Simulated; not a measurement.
**Ti$_{2}$AlN: a changed input and its effect**

System: Ti$_{2}$AlN (P6₃/mmc, 8 atoms in the cell).
Method of run 1: DFT PBE, scalar-relativistic, plane waves, PAW, no spin polarisation.

The structure derives from a Materials Project entry. Text and figures count atoms from 1; the logs count them from 0 in places.

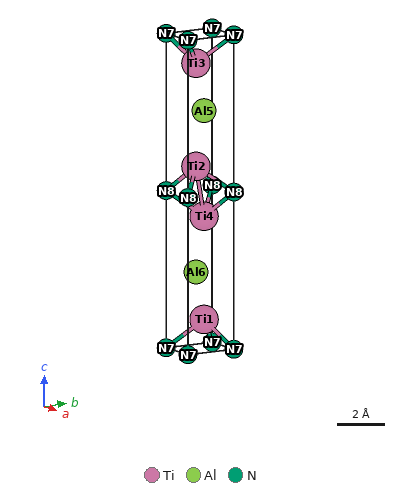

The structure as given in the input (ball-and-stick view of the cell of the calculation, seen slightly off an axis; atoms are numbered from 1 in the order of the input). An atom can appear more than once, as a periodic image.

The input, run 1:
```yaml
crystal:
  lattice:
    - [2.9800311064, 0.0, 0.0]
    - [-1.4900155532, 2.5807826422, 0.0]
    - [0.0, 0.0, 13.62440329]
  atoms:
    - { symbol: Ti, position: [0.3333333333, 0.6666666667, 0.08584332] }
    - { symbol: Ti, position: [0.6666666667, 0.3333333333, 0.58584332] }
    - { symbol: Ti, position: [0.6666666667, 0.3333333333, 0.91415668] }
    - { symbol: Ti, position: [0.3333333333, 0.6666666667, 0.41415668] }
    - { symbol: Al, position: [0.3333333333, 0.6666666667, 0.75] }
    - { symbol: Al, position: [0.6666666667, 0.3333333333, 0.25] }
    - { symbol: "N", position: [0.0, 0.0, 0.0] }
    - { symbol: "N", position: [0.0, 0.0, 0.5] }
basis:
  ecutwfc: 420
kpoints:
  mp_grid: { grid: [12, 12, 4] }
hamiltonian:
  xc: pbe
scf:
  occupations: { method: gaussian, width: 0.01 }
output:
  forces: true
  stress: true
  eigenvalues: true
```

Launched with:
```bash
dft run input.yaml --threads 2 --pin off --max-ram 5120MiB --backend cpu --events-out ev --progress --plain --runs-dir out
```

Hardware: 2 threads of Intel Xeon @ 2.50GHz (Skylake/Cascade Lake), 189 GiB of memory available, shared host.

Output, shortened to warnings, some set-up lines, iterations and results (run 1):
```
Basis set: ecut = 420 eV, 1989 PW (Γ), exchange–correlation on 40×40×192 points (8 copies of the dense FFT grid, shifted against one another)
Symmetry: 24 space group operations
k-points: 57 of 576
Initial density: superposition of atomic densities (neutral atoms: chi_scale 0, normalization atom), corrected by the library's trained network
[...]
SCF iter   1: F=—  HF=-11851.093567 eV  |F-HF|=—  |Δ(HF+E_count)|=         —  Δρ=7.18e-3  dr2=1.51e-1  ethr=1.77e-3  ⟨swp⟩=6.1  Hψ=9354  notcnv=0
SCF iter   2: F=—  HF=-11851.072264 eV  |F-HF|=—  |Δ(HF+E_count)|=   2.13e-2  Δρ=2.59e-3  dr2=2.45e-2  ethr=2.36e-4  ⟨swp⟩=2.6  Hψ=3274  notcnv=0  defer=165
SCF iter   3: F=—  HF=-11851.068765 eV  |F-HF|=—  |Δ(HF+E_count)|=   3.50e-3  Δρ=8.37e-4  dr2=1.34e-3  ethr=3.83e-5  ⟨swp⟩=2.6  Hψ=2883  notcnv=0  defer=108
SCF iter   4: F=—  HF=-11851.068553 eV  |F-HF|=—  |Δ(HF+E_count)|=   2.12e-4  Δρ=2.36e-4  dr2=6.72e-5  ethr=2.10e-6  ⟨swp⟩=2.0  Hψ=3204  notcnv=0  defer=108
SCF iter   5: F=—  HF=-11851.068586 eV  |F-HF|=—  |Δ(HF+E_count)|=   3.23e-5  Δρ=6.64e-5  dr2=3.76e-6  ethr=1.05e-7  ⟨swp⟩=2.0  Hψ=2816  notcnv=0  defer=108
SCF iter   6: F=—  HF=-11851.068585 eV  |F-HF|=—  |Δ(HF+E_count)|=   3.85e-7  Δρ=1.63e-5  dr2=2.19e-7  ethr=5.88e-9  ⟨swp⟩=2.2  Hψ=2987  notcnv=0  defer=108
SCF iter   7: F=-11851.068585 eV  HF=-11851.068585 eV  |F-HF|=5.03e-9  |Δ(HF+E_count)|=   8.76e-9  Δρ=2.34e-6  dr2=7.25e-9  ethr=1.56e-10  ⟨swp⟩=10.0  Hψ=8468  notcnv=0
SCF 1 converged in 7 iterations: F = -11851.068585 eV  dr2 = 7.25e-9
SCF converged after 7 iterations
Free energy (F): -11851.068585 eV
Harris-Foulkes:  -11851.068585 eV  (|F-HF|=5.03e-9)
Internal energy: -11851.068478 eV  (E = F + TS)
E sigma→0 (E₀):  -11851.068532 eV
Entropy (-TS):   -0.000107 eV (-0.013 meV/atom)
Fermi energy:    12.837060 eV
--- Per-component energies (eV) ---
  E_band       = -593.834650
  E_kinetic    = 1405.523532
  E_local      = -5807.496109  (includes V_loc(G=0)·N_el)
  E_nonlocal   = 139.432344
  E_hartree    = 2551.154918
  E_xc         = -595.220734
  E_vxc        = -706.381045  (∫ρ·V_xc dr)
  E_paw        = -5378.688175  (= ΣΔE_a)
  E_vpaw       = -727.217500  (= ΣTr[D̂ρ^β])
  E_aug_tail   = 0.000650  (compensation charges beyond the density's cutoff)
  E_ewald      = -4165.774905
  E_smearing   = -0.000107  (= −TS)
  E_closure    = 0.000000  (closes the sum)
  Σ components = -11851.068585   (vs F -11851.068585, Δ=0.00e0)
--- Forces (eV/Å), atoms counted from 1 ---
  atom   1  Ti    -0.00000000     0.00000000    -0.12179492
  atom   2  Ti    -0.00000000    -0.00000000    -0.12179492
  atom   3  Ti    -0.00000000    -0.00000000     0.12179492
  atom   4  Ti    -0.00000000     0.00000000     0.12179492
  atom   5  Al     0.00000000     0.00000000     0.00000000
  atom   6  Al     0.00000000    -0.00000000     0.00000000
  atom   7  N     -0.00000000    -0.00000000    -0.00000000
  atom   8  N     -0.00000000     0.00000000     0.00000000
  max |Σ_I F_I| component: 1.23e-16 eV/Å
--- Stress (GPa, compression-positive) ---
        1.631388       0.000000       0.000000
        0.000000       1.631388      -0.000000
        0.000000      -0.000000       0.956803
  P = ⅓ Tr σ = 1.4065 GPa (14.065 kbar)
```

For run 2 the input was changed thus:
```diff
-  occupations: { method: gaussian, width: 0.01 }
+  occupations: { method: tetrahedron }
```

What does this change do to the results?

The total energy of run 2 is 0.45 meV per atom higher, which measures the change of settings and not a stability. The largest force goes from 0.122 to 0.090 eV/Å. The number of SCF iterations is the same.

Output, shortened to warnings, some set-up lines, iterations and results (run 2):
```
Warning: output.forces, output.stress, relax.cell or npt_langevin: where a Kohn–Sham band that disperses or a degenerate level is filled in part under the method tetrahedron, the forces or the stress that this run publishes need not agree with its energy (scf.occupations.method in the input reference, under Limitations); prefer a smearing scheme for the forces or the stress
Basis set: ecut = 420 eV, 1989 PW (Γ), exchange–correlation on 40×40×192 points (8 copies of the dense FFT grid, shifted against one another)
Symmetry: 24 space group operations
k-points: 57 of 576
Initial density: superposition of atomic densities (neutral atoms: chi_scale 0, normalization atom), corrected by the library's trained network
[...]
SCF iter   1: F=—  HF=-11851.091778 eV  |F-HF|=—  |Δ(HF+E_count)|=         —  Δρ=7.32e-3  dr2=1.66e-1  ethr=1.77e-3  ⟨swp⟩=5.8  Hψ=9166  notcnv=0
SCF iter   2: F=—  HF=-11851.072208 eV  |F-HF|=—  |Δ(HF+E_count)|=   1.96e-2  Δρ=3.21e-3  dr2=4.58e-2  ethr=2.59e-4  ⟨swp⟩=2.6  Hψ=3248  notcnv=0  defer=145
SCF iter   3: F=—  HF=-11851.067343 eV  |F-HF|=—  |Δ(HF+E_count)|=   4.86e-3  Δρ=1.72e-3  dr2=1.27e-2  ethr=7.16e-5  ⟨swp⟩=2.1  Hψ=3018  notcnv=0  defer=145
SCF iter   4: F=—  HF=-11851.065125 eV  |F-HF|=—  |Δ(HF+E_count)|=   2.22e-3  Δρ=5.79e-4  dr2=9.19e-4  ethr=1.98e-5  ⟨swp⟩=2.4  Hψ=3078  notcnv=0  defer=145
SCF iter   5: F=—  HF=-11851.064907 eV  |F-HF|=—  |Δ(HF+E_count)|=   2.18e-4  Δρ=1.96e-4  dr2=3.22e-5  ethr=1.44e-6  ⟨swp⟩=2.5  Hψ=3270  notcnv=0  defer=145
SCF iter   6: F=—  HF=-11851.064948 eV  |F-HF|=—  |Δ(HF+E_count)|=   4.11e-5  Δρ=3.93e-5  dr2=1.03e-6  ethr=5.03e-8  ⟨swp⟩=2.8  Hψ=3468  notcnv=0  defer=145
SCF iter   7: F=-11851.064947 eV  HF=-11851.064947 eV  |F-HF|=2.25e-8  |Δ(HF+E_count)|=   8.81e-7  Δρ=5.70e-6  dr2=4.40e-8  ethr=1.56e-10  ⟨swp⟩=8.1  Hψ=8235  notcnv=0
SCF 1 converged in 7 iterations: F = -11851.064947 eV  dr2 = 4.40e-8
SCF converged after 7 iterations
Stability not checked: this state was not tested for a lower state beside it, because cold or Methfessel-Paxton smearing, or corrected tetrahedra, fill the levels in a way that the test cannot read (fill_not_monotonic; see scf.lower_state_search)
Free energy (F): -11851.064947 eV
Harris-Foulkes:  -11851.064947 eV  (|F-HF|=2.25e-8)
Internal energy: -11851.064482 eV  (E = F + TS)
E sigma→0 (E₀):  -11851.064947 eV
Entropy (-TS):   -0.000465 eV (-0.058 meV/atom)
Fermi energy:    12.846784 eV
--- Per-component energies (eV) ---
  E_band       = -593.823331
  E_kinetic    = 1405.536021
  E_local      = -5807.532208  (includes V_loc(G=0)·N_el)
  E_nonlocal   = 139.453694
  E_hartree    = 2551.172028
  E_xc         = -595.219584
  E_vxc        = -706.379757  (∫ρ·V_xc dr)
  E_paw        = -5378.700177  (= ΣΔE_a)
  E_vpaw       = -727.234539  (= ΣTr[D̂ρ^β])
  E_aug_tail   = 0.000650  (compensation charges beyond the density's cutoff)
  E_ewald      = -4165.774905
  E_smearing   = -0.000465  (= −TS)
  E_closure    = -0.000000  (closes the sum)
  Σ components = -11851.064947   (vs F -11851.064947, Δ=0.00e0)
--- Forces (eV/Å), atoms counted from 1 ---
  atom   1  Ti     0.00000000     0.00000000    -0.08997583
  atom   2  Ti    -0.00000000    -0.00000000    -0.08997583
  atom   3  Ti    -0.00000000    -0.00000000     0.08997583
  atom   4  Ti     0.00000000     0.00000000     0.08997583
  atom   5  Al    -0.00000000     0.00000000     0.00000000
  atom   6  Al    -0.00000000    -0.00000000     0.00000000
  atom   7  N     -0.00000000    -0.00000000     0.00000000
  atom   8  N     -0.00000000     0.00000000     0.00000000
  max |Σ_I F_I| component: 6.25e-17 eV/Å
--- Stress (GPa, compression-positive) ---
        1.597059       0.000000       0.000000
        0.000000       1.597059       0.000000
        0.000000       0.000000       1.048477
  P = ⅓ Tr σ = 1.4142 GPa (14.142 kbar)
```

The two runs side by side:

| quantity | run 1 | run 2 |
| --- | --- | --- |
| outcome | converged | converged |
| free energy per atom (eV) | −1481.3836 | −1481.3831 |
| gap on the mesh (eV) | 0.00 | 0.00 |
| pressure (GPa) | 1.41 | 1.41 |
| largest force (eV/Å) | 0.122 | 0.090 |
| SCF iterations | 7 | 7 |
| irreducible k-points | 57 | 57 |
| plane waves at Γ | 1989 | 1989 |
| wall time (shared host) | 16 s | 15 s |

For run 2: Warnings: forces and stress from tetrahedron occupations may miss the slope of the energy.
